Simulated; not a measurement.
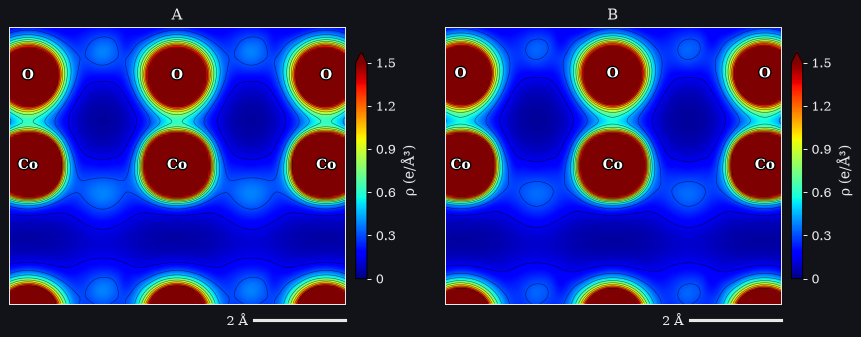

CoO. The valence pseudo-density of two cells that differ in size, on the (100) plane of each (indices in the axes of the calculation cell), at one length scale and on one colour scale; one has 12.4 and the other 13.1 Å³ an atom.

Level of theory: DFT PBE+U, scalar-relativistic, plane waves, PAW.

Core electrons are frozen (PAW), and the valence fields are smoothed inside the atomic spheres.

The larger cell:

```
Co O
1.0
     3.35197    0.00000    0.00000
    -1.67598    2.90289    0.00000
     0.00000    0.00000    5.39225
Co O
2 2
Direct
  0.00000 0.00000 0.00036
  0.33333 0.66667 0.50036
  0.00000 0.00000 0.37464
  0.33333 0.66667 0.87464
```

The smaller cell: a = 3.285 Å, b = 3.285 Å, c = 5.295 Å, α = 90.00°, β = 90.00°, γ = 120.00°.

**Which panel shows the smaller cell, and what does the compression change?**

Panel A is the smaller cell, by 6 % in volume. From the larger cell to the smaller, the shortest Co–O contact goes from 2.02 to 1.98 Å, and the density at its midpoint from 0.57 to 0.62 e/Å³; the pressure goes from −7 to 0.0 GPa.

Wall-clock times with 4 atoms in the input: PBE+U fixed-volume relaxation, 47 s; PBE+U single point, 74 s. They ran on one thread of AMD EPYC 9R45 (Zen 5). The times give a sense of scale, and aren't a controlled comparison. The hosts were shared, and the program was a development build.
